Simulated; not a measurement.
# Calculations on AlNi$_{3}$

### Relaxation

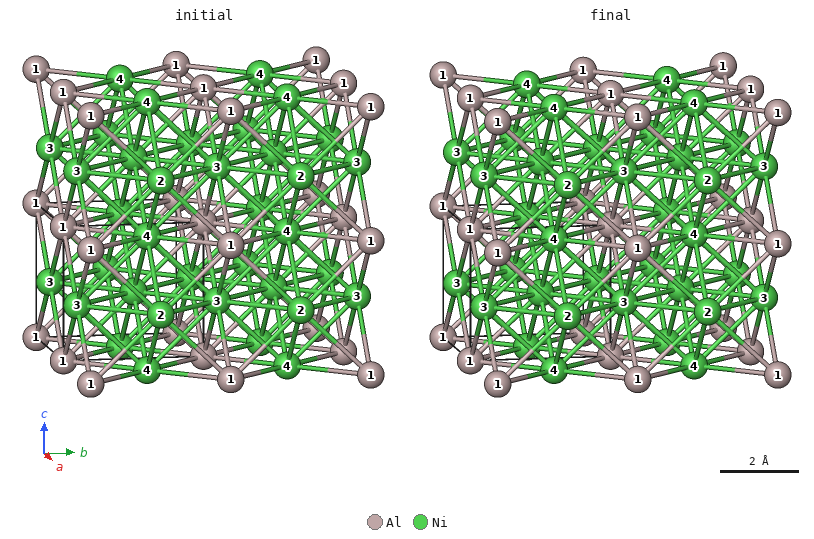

The structure of crystalline AlNi$_{3}$ (set up in P4/mmm) before (left) and after (right) a relaxation, at one scale.

The picture is a ball-and-stick view of the cell of the calculation, repeated 2 × 2 × 2 with one cell outlined, seen slightly off an axis.

Case: biaxial strain in the a-b plane of +3.0 %; c and atoms relaxed.

All numbers below come from DFT PBE, scalar-relativistic, plane waves, PAW. (plane-wave cutoff 420 eV; k-point mesh 14 × 14 × 14; occupations gaussian; smearing width 0.1 eV; collinear spin; cell relaxed at fixed a, b, gamma; force threshold 0.008 eV/Å; at most 40 steps)

Summarise the run.

Answer. Over 3 accepted moves (4 points after the start) the energy falls by 3.5 meV per atom. All forces vanish by symmetry, so only the cell relaxes. Pressure: −6.70 GPa at the start and −3.18 GPa at the end. At 1 point the geometry stayed and the basis and grid were re-selected for the new cell (energy shift of 0.1 meV per atom at most each time). No atom moves by more than 0.005 Å relative to the cell. Cell: a = b unchanged at 3.674 Å, c 3.502 → 3.427 Å (−2.2 %). Volume −2.2 %. Near-neighbour distances that change, for instance: Al1–Ni2 2.538 → 2.512 Å, Ni2–Ni4 2.538 → 2.512 Å. The space group stays P4/mmm (No. 123). The run took 3.8 min on 1 thread of Oxide Virtual Turin-like Processor (Zen 5), with other jobs on the host, peak memory 0.94 GiB.

### Relaxation

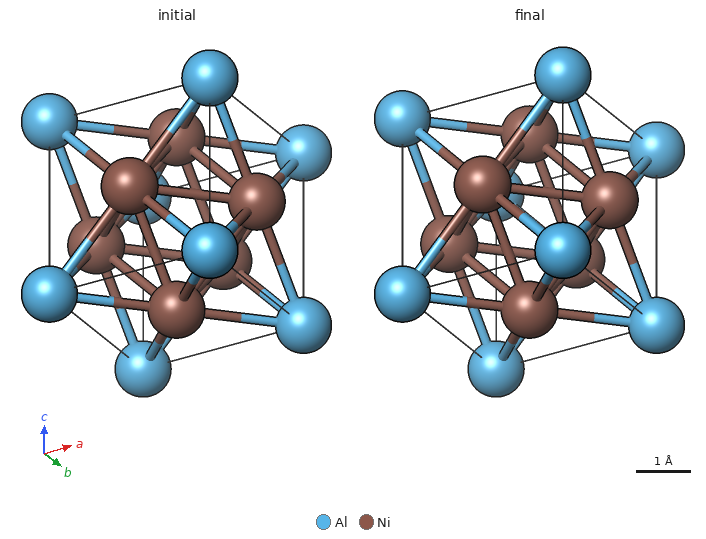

The structure of solid AlNi$_{3}$ (set up in P4/mmm) before (left) and after (right) a relaxation, at one scale.

A ball-and-stick model of the cell of the calculation, seen from a free direction.

Case: biaxial strain in the a-b plane of -3.0 %; c and atoms relaxed.

Theory: DFT PBE, scalar-relativistic, plane waves, PAW. Settings: plane-wave cutoff 420 eV; k-point mesh 14 × 14 × 14; occupations gaussian; smearing width 0.1 eV; collinear spin; cell relaxed at fixed a, b, gamma; force threshold 0.008 eV/Å; at most 40 steps.

**Describe what moved and what it gained.**

After 3 accepted moves (4 points after the start) the energy has fallen by 11.1 meV per cell of the calculation. All forces vanish by symmetry, so only the cell relaxes. Pressure: 8.76 GPa at the start and 5.25 GPa at the end. At 1 point the geometry stayed and the basis and grid were re-selected for the new cell (energy shift of 0.3 meV per cell of the calculation at most each time). The atoms keep their places relative to the cell (all moves are under 0.005 Å). The volume changes by +1.7 %, with a = b unchanged at 3.460 Å, c 3.631 → 3.693 Å (+1.7 %). Some distances before and after: Al–Ni 2.508 → 2.530 Å, Ni–Ni 2.508 → 2.530 Å. The space group stays P4/mmm (No. 123).

### A change

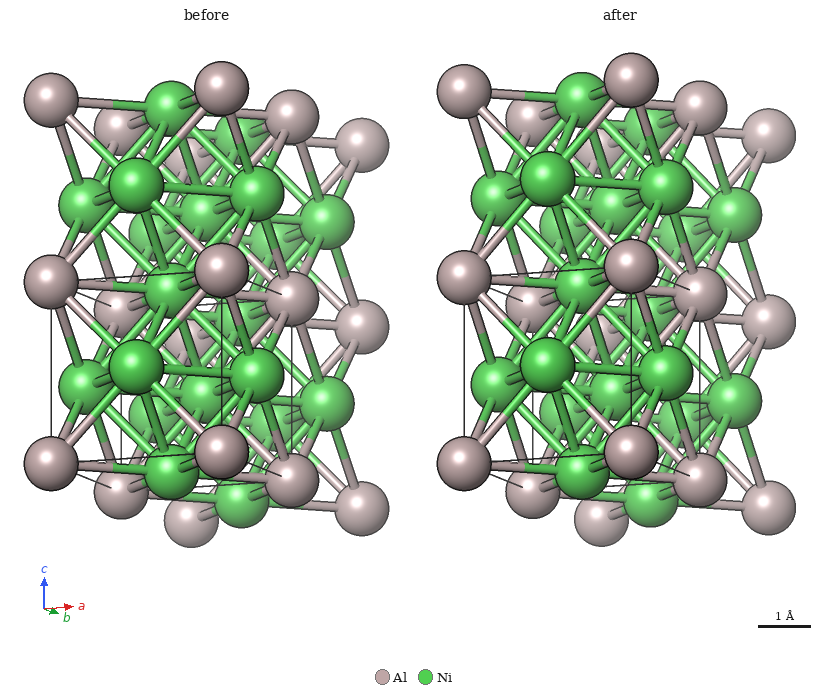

Left: a crystal of AlNi₃ (set up in Pm-3m). Right: the same structure after one change, at the same scale. The picture is a ball-and-stick view of the cell of the calculation, repeated 1 × 2 × 2 with one cell outlined, seen from a free direction.

Level of theory: DFT PBE, scalar-relativistic, plane waves, PAW. Set-up: plane-wave cutoff 420 eV; k-point mesh 14 × 14 × 14; occupations gaussian; smearing width 0.1 eV; collinear spin.

> What was changed?

Biaxial strain in the a–b plane, −2.0 %, is applied. The c axis and the atoms are relaxed.

> What does the change do?

The volume changes by −1.7 %, with a = b 3.567 → 3.495 Å (−2.0 %), c 3.567 → 3.651 Å (+2.4 %). No atom moves by more than 0.005 Å relative to the cell. Some distances before and after: Ni–Ni 2.522 → 2.472 to 2.527 Å, Al–Ni 2.522 → 2.472 to 2.527 Å. The space group (tolerance 0.01 Å) goes from Pm-3m (No. 221) to P4/mmm (No. 123). The energy rises by 6.8 meV per atom. The pressure goes from 0.0 to 3.3 GPa. The principal stresses (compression positive) are 0.0 GPa along c and 4.9 GPa across it. The absolute magnetisation per cell goes from 0.94 to 0.88 μB (net moment 0.74 and 0.70 μB).
